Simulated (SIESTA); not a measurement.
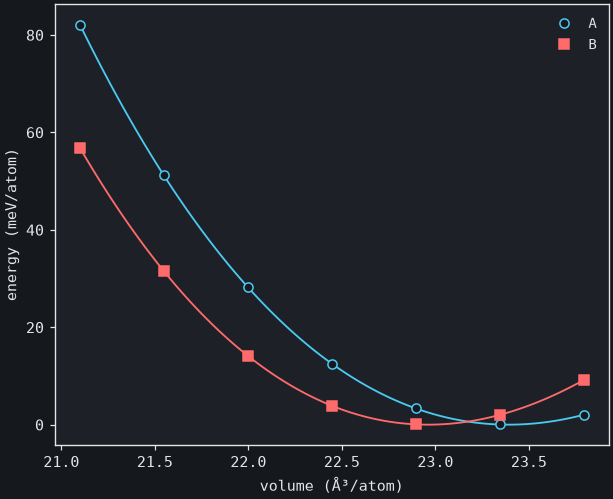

The figure compares two calculations of the energy against volume, each curve from its own zero. The first is for La₂O₃, space group P-62m (No. 189).

The cell holds 5 atoms.

Computed with SIESTA 5.4.2: DFT in numerical atomic orbitals with pseudopotentials, no spin polarisation; energies at scaled volumes of the given cell, shape and fractions fixed, counted from the fit's minimum, third-order Birch-Murnaghan fit. Level: PBEsol.

- k mesh: 4×4×6
- occupations: Fermi–Dirac
- smearing width: 0.05 eV
- potentials: PseudoDojo 0.4 standard, converted to PSML, two zetas on semicore shells
- program settings: basis DZP, mesh cutoff 800 Ry

In the second, the level changes from PBEsol to LDA.

Question: Which of A and B is the second calculation, and what did the change do?

Answer: B. The equilibrium volume falls from 23.39 to 22.96 Å³/atom (−1.8 %) and the bulk modulus rises from 97.5 to 103.7 GPa (+6.4 %).

For PBEsol, limits of the calculation: mulliken charges of long orbitals; the atomic fractions, and in a volume scan the shape, are frozen while scaling, which makes layered, chain and framework solids too stiff.

For LDA, limits of the calculation: mulliken charges of long orbitals; potentials made for another functional; the atomic fractions, and in a volume scan the shape, are frozen while scaling, which makes layered, chain and framework solids too stiff.

V0 and the bulk modulus come from third-order Birch–Murnaghan fits.

Wall-clock times with 5 atoms in the input: PBEsol single point (7 runs), 93 s to 1.9 min each; LDA single point (7 runs), 96 s to 1.9 min each; PBEsol equation of state, 12 min; LDA equation of state, 12 min. They ran on one thread of Arm Neoverse V1. Each time covers all that its run computed. The hosts were shared, so the times are rough.
